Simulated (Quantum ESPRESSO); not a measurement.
## Relaxation of cell and atoms of BC₅ (part 2 of 2)

BC₅ (P1, 6 atoms in the cell); Kohn-Sham DFT of a periodic cell, PBE with D3, GBRV 1.5 LDA, no spin polarisation (Quantum ESPRESSO 7.5); cutoff 612.26 eV, 7×7×2 k-mesh, fermi-dirac of 0.1 eV. The structure derives from a Materials Project entry.

Geometry of the input (Å; fractional positions):
```
2.5516  0.0000  0.0000
-1.2758  2.2097  0.0000
0.0000  0.0000  6.3997
B  0.3290  0.6569  0.0092
C  0.3351  0.6917  0.2610
C  0.6653  0.3278  0.3356
C  0.0006  0.9898  0.6664
C  0.6791  0.3408  0.5803
C  0.9909  0.9930  0.8984
```

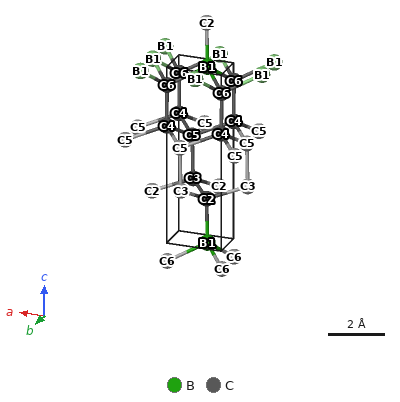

Fig. 1: The structure as given in the input (ball-and-stick view of the cell of the calculation, seen at an oblique angle; neighbours outside the cell are drawn fainter; atoms are numbered from 1 in the order of the input). An atom can appear more than once, as a periodic image.

**Output, continued**
```
     total energy              =     -64.12967131 Ry
     estimated scf accuracy    <       0.00006684 Ry

     iteration #  7     ecut=    45.00 Ry     beta= 0.50
     Davidson diagonalization with overlap
     ethr =  2.91E-07,  avg # of iterations =  2.1

     total energy              =     -64.12968388 Ry
     estimated scf accuracy    <       0.00001919 Ry

     iteration #  8     ecut=    45.00 Ry     beta= 0.50
     Davidson diagonalization with overlap
     ethr =  8.34E-08,  avg # of iterations =  1.0

     total energy              =     -64.12968521 Ry
     estimated scf accuracy    <       0.00000132 Ry

     iteration #  9     ecut=    45.00 Ry     beta= 0.50
     Davidson diagonalization with overlap
     ethr =  5.76E-09,  avg # of iterations =  2.0

     total energy              =     -64.12968555 Ry
     estimated scf accuracy    <       0.00000013 Ry

     iteration # 10     ecut=    45.00 Ry     beta= 0.50
     Davidson diagonalization with overlap
     ethr =  5.59E-10,  avg # of iterations =  1.9

     total energy              =     -64.12968558 Ry
     estimated scf accuracy    <          3.9E-09 Ry

     iteration # 11     ecut=    45.00 Ry     beta= 0.50
     Davidson diagonalization with overlap
     ethr =  1.68E-11,  avg # of iterations =  3.1

     total energy              =     -64.12968558 Ry
     estimated scf accuracy    <          2.4E-10 Ry

     iteration # 12     ecut=    45.00 Ry     beta= 0.50
     Davidson diagonalization with overlap
     ethr =  1.06E-12,  avg # of iterations =  2.3

     total energy              =     -64.12968558 Ry
     estimated scf accuracy    <          2.4E-11 Ry

     iteration # 13     ecut=    45.00 Ry     beta= 0.50
     Davidson diagonalization with overlap
     ethr =  1.02E-13,  avg # of iterations =  2.0

     End of self-consistent calculation

          k = 0.0000 0.0000 0.0000 (  1213 PWs)   bands (ev):

    -8.3589  -5.6904  -3.8005   3.2588   4.1152   9.8349   9.8354  11.1305
    11.1307  12.4422  14.1195  14.1222  18.4890  18.4901  18.6427  20.5790
    20.5799  21.1509

          k = 0.0000 0.0000-0.2015 (  1166 PWs)   bands (ev):

    -8.1916  -6.4629  -2.0229  -0.0250   8.2574   9.6876   9.7735   9.7739
    11.3367  11.3368  13.7673  13.7703  19.3370  19.3387  20.0586  20.0591
    20.0745  20.5516

          k =-0.0000 0.1666-0.0000 (  1179 PWs)   bands (ev):

    -7.8670  -5.2157  -3.3271   3.5953   4.4627   7.6849   8.8757   9.3637
    10.5455  11.4978  12.4634  13.1897  18.7059  19.7514  19.8194  20.1823
    21.5935  22.2684

          k =-0.0000 0.1666-0.2015 (  1192 PWs)   bands (ev):

    -7.7010  -5.9784  -1.5887   0.4279   7.6878   8.2403   8.9332   9.2642
     9.8120  10.4009  12.1488  13.3231  18.1892  19.6489  20.2985  21.2116
    21.8963  21.8981

          k =-0.0000 0.3332-0.0000 (  1197 PWs)   bands (ev):

    -6.4108  -3.8224  -1.9460   3.4000   4.5772   5.3227   6.1410   7.4212
     8.1100   9.3246  10.9690  11.7936  18.0893  19.6258  20.6410  21.7550
    21.8239  22.8824

          k =-0.0000 0.3332-0.2015 (  1208 PWs)   bands (ev):

    -6.2497  -4.5495  -0.3429   1.6059   3.9452   5.3143   7.5458   8.0242
     8.8731   8.9773   9.8887  12.1612  17.3033  19.3383  20.7168  21.3398
    22.2463  23.2230

          k =-0.0000 0.4998-0.0000 (  1206 PWs)   bands (ev):

    -4.1083  -1.9125  -0.3903   0.6716   1.9184   3.9818   6.2830   6.5528
     7.2286   8.5200   9.2855  10.9494  17.3806  18.2455  19.7480  21.4629
    22.8937  23.5988

          k =-0.0000 0.4998-0.2015 (  1206 PWs)   bands (ev):

    -3.9647  -2.4007  -0.2394   0.8963   2.3686   4.1738   5.3802   6.6559
     6.6944   8.1223  10.0531  11.3642  17.6475  18.8554  20.3856  21.0628
    21.4973  22.1274

          k = 0.1443 0.2499-0.0000 (  1205 PWs)   bands (ev):

    -6.8924  -4.2802  -2.3973   4.0395   5.0065   5.7056   6.3642   7.9831
     8.5772   9.8465  10.5410  12.1957  19.7513  20.2520  20.7773  21.3865
    21.6284  22.4799

          k = 0.1443 0.2499-0.2015 (  1204 PWs)   bands (ev):

    -6.7295  -5.0207  -0.7424   1.2717   5.5344   6.3231   7.6870   7.8660
     8.6311   9.8303  10.5472  11.6705  18.5572  19.0568  21.3989  22.1815
    23.0201  23.1053

          k = 0.1443 0.4165-0.0000 (  1209 PWs)   bands (ev):

    -4.9962  -2.5073  -0.6862   1.8779   3.4793   5.2722   5.6345   5.9115
     7.1595   7.4300   9.1868  10.7557  18.8092  20.4851  21.1423  21.5966
    21.7948  23.0432

          k = 0.1443 0.4165-0.2015 (  1210 PWs)   bands (ev):

    -4.8420  -3.1790   0.6595   1.6690   3.1131   3.9525   5.3916   6.4305
     7.5122   8.0800   9.5892  10.2273  18.5856  19.9995  20.8872  22.2030
    22.8621  23.6126

          k = 0.1443 0.5831-0.0000 (  1225 PWs)   bands (ev):

    -2.7986  -1.8757   0.3579   0.6379   1.7066   3.3547   4.9146   6.2734
     6.8780   7.7460   8.7184   9.7096  17.7227  19.9976  21.0255  21.3141
    21.8651  23.6592

          k = 0.1443 0.5831-0.2015 (  1216 PWs)   bands (ev):

    -2.7026  -1.8002  -0.2740   0.2163   2.9180   4.2895   5.1123   5.6616
     5.8562   6.7791   9.5323   9.7725  19.7084  20.4072  20.7206  20.9654
    21.7079  22.4552

          k = 0.2886 0.4998-0.0000 (  1211 PWs)   bands (ev):

    -2.8122  -0.9592   0.1810   1.5664   1.9719   3.5915   4.0267   4.8947
     6.0562   7.3577   8.1297   9.5225  18.5950  19.3814  20.2170  23.8226
    24.5207  24.9928

          k = 0.2886 0.4998-0.2015 (  1210 PWs)   bands (ev):

    -2.6840  -1.2900   0.2629   1.5884   2.0131   3.2326   4.5081   5.4562
     6.4732   7.1653   7.6167   8.5584  20.1227  20.4048  21.9347  22.9433
    23.3076  24.2530

          k =-0.1443 0.0833-0.0000 (  1179 PWs)   bands (ev):

    -7.8670  -5.2157  -3.3271   3.5953   4.4627   7.6852   8.8754   9.3639
    10.5454  11.4981  12.4634  13.1893  18.7057  19.7514  19.8196  20.1822
    21.5934  22.2685

          k = 0.1443 0.0833-0.0000 (  1179 PWs)   bands (ev):

    -7.8670  -5.2158  -3.3272   3.5952   4.4627   7.6848   8.8758   9.3636
    10.5456  11.4973  12.4625  13.1914  18.7060  19.7516  19.8202  20.1820
    21.5934  22.2700

          k =-0.1443 0.0833-0.2015 (  1192 PWs)   bands (ev):

    -7.7010  -5.9784  -1.5887   0.4279   7.6881   8.2404   8.9328   9.2644
     9.8119  10.4008  12.1490  13.3228  18.1891  19.6491  20.2983  21.2119
    21.8962  21.8978

          k = 0.1443 0.0833-0.2015 (  1192 PWs)   bands (ev):

    -7.7010  -5.9785  -1.5887   0.4279   7.6878   8.2402   8.9332   9.2641
     9.8120  10.4011  12.1473  13.3248  18.1893  19.6495  20.2986  21.2116
    21.8968  21.8981

          k =-0.2886 0.1666-0.0000 (  1197 PWs)   bands (ev):

    -6.4108  -3.8224  -1.9460   3.4002   4.5773   5.3226   6.1412   7.4210
     8.1103   9.3244  10.9688  11.7932  18.0891  19.6259  20.6410  21.7547
    21.8240  22.8823

          k = 0.2886 0.1666-0.0000 (  1197 PWs)   bands (ev):

    -6.4109  -3.8225  -1.9462   3.3999   4.5772   5.3224   6.1409   7.4216
     8.1093   9.3248  10.9687  11.7950  18.0900  19.6263  20.6418  21.7550
    21.8244  22.8829

          k =-0.2886 0.1666-0.2015 (  1208 PWs)   bands (ev):

    -6.2497  -4.5495  -0.3429   1.6060   3.9454   5.3144   7.5456   8.0245
     8.8733   8.9771   9.8885  12.1609  17.3031  19.3380  20.7169  21.3400
    22.2461  23.2225

          k = 0.2886 0.1666-0.2015 (  1208 PWs)   bands (ev):

    -6.2498  -4.5496  -0.3430   1.6058   3.9451   5.3140   7.5461   8.0241
     8.8722   8.9777   9.8886  12.1625  17.3038  19.3390  20.7171  21.3412
    22.2454  23.2235

          k =-0.4329 0.2499-0.0000 (  1206 PWs)   bands (ev):

    -4.1083  -1.9124  -0.3901   0.6716   1.9185   3.9820   6.2829   6.5525
     7.2290   8.5199   9.2852  10.9491  17.3804  18.2455  19.7479  21.4624
    22.8938  23.5987

          k = 0.4329 0.2499-0.0000 (  1206 PWs)   bands (ev):

    -4.1086  -1.9128  -0.3904   0.6716   1.9183   3.9813   6.2829   6.5532
     7.2282   8.5203   9.2853  10.9507  17.3812  18.2459  19.7487  21.4640
    22.8942  23.5989

          k =-0.4329 0.2499-0.2015 (  1206 PWs)   bands (ev):

    -3.9647  -2.4007  -0.2392   0.8965   2.3685   4.1738   5.3803   6.6564
     6.6942   8.1221  10.0528  11.3639  17.6473  18.8551  20.3858  21.0628
    21.4968  22.1273

          k = 0.4329 0.2499-0.2015 (  1206 PWs)   bands (ev):

    -3.9650  -2.4010  -0.2394   0.8960   2.3686   4.1735   5.3797   6.6558
     6.6948   8.1228  10.0529  11.3654  17.6483  18.8559  20.3867  21.0632
    21.4959  22.1287

          k =-0.1443 0.2499-0.0000 (  1205 PWs)   bands (ev):

    -6.8923  -4.2801  -2.3972   4.0396   5.0065   5.7054   6.3643   7.9828
     8.5778   9.8474  10.5407  12.1946  19.7505  20.2517  20.7775  21.3858
    21.6284  22.4798

          k = 0.2886-0.0000-0.0000 (  1205 PWs)   bands (ev):

    -6.8924  -4.2801  -2.3973   4.0396   5.0065   5.7058   6.3640   7.9829
     8.5773   9.8468  10.5410  12.1953  19.7513  20.2520  20.7774  21.3861
    21.6284  22.4799

          k =-0.1443 0.2499 0.2014 (  1204 PWs)   bands (ev):

    -6.7294  -5.0206  -0.7423   1.2718   5.5343   6.3230   7.6868   7.8665
     8.6315   9.8302  10.5481  11.6691  18.5570  19.0563  21.3982  22.1806
    23.0190  23.1054

          k = 0.2886-0.0000-0.2015 (  1204 PWs)   bands (ev):

    -6.7295  -5.0207  -0.7424   1.2717   5.5346   6.3230   7.6868   7.8659
     8.6314   9.8303  10.5473  11.6703  18.5573  19.0566  21.3986  22.1809
    23.0197  23.1056

          k =-0.1443 0.4165-0.0000 (  1209 PWs)   bands (ev):

    -4.9960  -2.5072  -0.6860   1.8777   3.4791   5.2723   5.6345   5.9116
     7.1596   7.4303   9.1872  10.7552  18.8090  20.4848  21.1416  21.5971
    21.7953  23.0441

          k =-0.2886 0.3332-0.0000 (  1209 PWs)   bands (ev):

    -4.9960  -2.5072  -0.6860   1.8778   3.4792   5.2723   5.6346   5.9115
     7.1597   7.4303   9.1869  10.7551  18.8090  20.4848  21.1417  21.5969
    21.7954  23.0438

          k = 0.4329 0.0833-0.0000 (  1209 PWs)   bands (ev):

    -4.9963  -2.5074  -0.6863   1.8778   3.4791   5.2721   5.6345   5.9114
     7.1592   7.4303   9.1877  10.7556  18.8095  20.4858  21.1422  21.5971
    21.7951  23.0442

          k =-0.2886-0.3332 0.0000 (  1209 PWs)   bands (ev):

    -4.9963  -2.5074  -0.6863   1.8778   3.4792   5.2721   5.6345   5.9114
     7.1593   7.4302   9.1875  10.7559  18.8095  20.4858  21.1422  21.5968
    21.7954  23.0442

          k = 0.4329-0.0833-0.0000 (  1209 PWs)   bands (ev):

    -4.9961  -2.5073  -0.6861   1.8781   3.4793   5.2722   5.6346   5.9113
     7.1595   7.4303   9.1867  10.7553  18.8092  20.4850  21.1424  21.5966
    21.7946  23.0429

          k =-0.1443 0.4165 0.2014 (  1210 PWs)   bands (ev):

    -4.8419  -3.1788   0.6596   1.6689   3.1129   3.9524   5.3917   6.4309
     7.5122   8.0798   9.5893  10.2272  18.5856  19.9994  20.8870  22.2031
    22.8618  23.6125

          k =-0.2886 0.3332-0.2015 (  1210 PWs)   bands (ev):

    -4.8419  -3.1788   0.6597   1.6690   3.1130   3.9524   5.3915   6.4309
     7.5124   8.0800   9.5890  10.2271  18.5855  19.9993  20.8869  22.2029
    22.8615  23.6127

          k = 0.4329 0.0833-0.2015 (  1210 PWs)   bands (ev):

    -4.8421  -3.1790   0.6594   1.6690   3.1130   3.9523   5.3916   6.4309
     7.5122   8.0794   9.5893  10.2283  18.5860  19.9993  20.8879  22.2040
    22.8611  23.6134

          k =-0.2886-0.3332 0.2015 (  1210 PWs)   bands (ev):

    -4.8421  -3.1791   0.6593   1.6689   3.1130   3.9523   5.3916   6.4309
     7.5121   8.0794   9.5892  10.2283  18.5860  19.9995  20.8880  22.2040
    22.8610  23.6134

          k = 0.4329-0.0833 0.2014 (  1210 PWs)   bands (ev):

    -4.8420  -3.1789   0.6596   1.6692   3.1131   3.9525   5.3914   6.4304
     7.5124   8.0802   9.5890  10.2271  18.5855  19.9993  20.8869  22.2029
    22.8620  23.6129

          k =-0.4329 0.4165-0.0000 (  1225 PWs)   bands (ev):

    -2.7988  -1.8753   0.3581   0.6378   1.7066   3.3549   4.9144   6.2733
     6.8779   7.7462   8.7183   9.7093  17.7228  19.9973  21.0258  21.3137
    21.8649  23.6588

          k = 0.5771 0.1666-0.0000 (  1225 PWs)   bands (ev):

    -2.7992  -1.8757   0.3580   0.6377   1.7064   3.3544   4.9148   6.2735
     6.8778   7.7463   8.7181   9.7105  17.7231  19.9987  21.0256  21.3144
    21.8655  23.6607

          k =-0.4329 0.4165-0.2015 (  1216 PWs)   bands (ev):

    -2.7027  -1.8000  -0.2738   0.2164   2.9180   4.2893   5.1120   5.6615
     5.8568   6.7792   9.5319   9.7723  19.7086  20.4069  20.7202  20.9650
    21.7076  22.4560

          k = 0.5771 0.1666-0.2015 (  1216 PWs)   bands (ev):

    -2.7031  -1.8004  -0.2737   0.2160   2.9181   4.2890   5.1122   5.6613
     5.8565   6.7794   9.5323   9.7734  19.7096  20.4067  20.7201  20.9670
    21.7079  22.4559

          k =-0.2886 0.4998-0.0000 (  1210 PWs)   bands (ev):

    -2.8119  -0.9590   0.1808   1.5662   1.9721   3.5911   4.0271   4.8949
     6.0559   7.3576   8.1302   9.5220  18.5947  19.3814  20.2171  23.8222
    24.5199  24.9923

          k = 0.5771-0.0000-0.0000 (  1211 PWs)   bands (ev):

    -2.8122  -0.9591   0.1811   1.5662   1.9720   3.5915   4.0267   4.8949
     6.0560   7.3575   8.1302   9.5221  18.5950  19.3817  20.2168  23.8227
    24.5204  24.9927

          k =-0.2886 0.4998 0.2014 (  1210 PWs)   bands (ev):

    -2.6836  -1.2896   0.2625   1.5882   2.0134   3.2322   4.5083   5.4565
     6.4737   7.1648   7.6166   8.5581  20.1228  20.4049  21.9344  22.9426
    23.3085  24.2523

          k = 0.5771-0.0000-0.2015 (  1210 PWs)   bands (ev):

    -2.6840  -1.2899   0.2630   1.5883   2.0132   3.2324   4.5081   5.4561
     6.4735   7.1652   7.6170   8.5581  20.1228  20.4046  21.9346  22.9437
    23.3076  24.2525

     the Fermi energy is    11.6911 ev

!    total energy              =     -64.12968558 Ry
     estimated scf accuracy    <          2.3E-12 Ry
     smearing contrib. (-TS)   =      -0.00181521 Ry
     internal energy E=F+TS    =     -64.12787037 Ry

     The total energy is F=E-TS. E is the sum of the following terms:
     one-electron contribution =      20.30363371 Ry
     hartree contribution      =       6.38120743 Ry
     xc contribution           =     -21.53124214 Ry
     ewald contribution        =     -69.23824974 Ry
     DFT-D3 Dispersion         =      -0.04321962 Ry

     convergence has been achieved in  13 iterations

     Forces acting on atoms (cartesian axes, Ry/au):

     atom    1 type  1   force =    -0.00010168    0.00000427    0.00001196
     atom    2 type  2   force =    -0.00000771   -0.00005267    0.00004976
     atom    3 type  2   force =     0.00000922   -0.00002693    0.00005214
     atom    4 type  2   force =     0.00005382    0.00003233   -0.00001057
     atom    5 type  2   force =     0.00005265    0.00002197   -0.00003233
     atom    6 type  2   force =    -0.00000629    0.00002103   -0.00007096

     Total force =     0.000182     Total SCF correction =     0.000003

     Computing stress (Cartesian axis) and pressure

          total   stress  (Ry/bohr**3)                   (kbar)     P=       -0.36
  -0.00000257  -0.00000017  -0.00000007           -0.38       -0.03       -0.01
  -0.00000017  -0.00000255  -0.00000004           -0.03       -0.37       -0.01
  -0.00000007  -0.00000004  -0.00000226           -0.01       -0.01       -0.33

=------------------------------------------------------------------------------=
   JOB DONE.
=------------------------------------------------------------------------------=
```

**Key numbers**

| quantity | value |
| --- | --- |
| outcome | converged |
| space group (tolerance 0.01 Å) | P1 (1) → P3m1 (156) |
| electrons treated | 23 |
| free energy | −872.5288 eV |
| Fermi energy | 11.691 eV |
| gap on the k-point mesh | none (metallic) |
| pressure | −0.04 GPa |
| final volume | 35.00 Å³ |
| largest force (length of the vector) at the end | 0.003 eV/Å |
| final cell | a = 2.526 Å, b = 2.526 Å, c = 6.333 Å, α = 90.00°, β = 90.00°, γ = 120.00° |
| hardware | 1 thread of Intel Xeon (Granite Rapids), 16 GiB of memory available, shared host |
| wall time | 3.3 min |
| peak memory | 0.09 GiB |

**Notes**

Further notes kept with the run: potentials made for another functional. Points of doubt noted for this run: coarse mesh; potentials made for another functional. The k-point mesh is coarse for a cell of this size, so the results may not be converged.
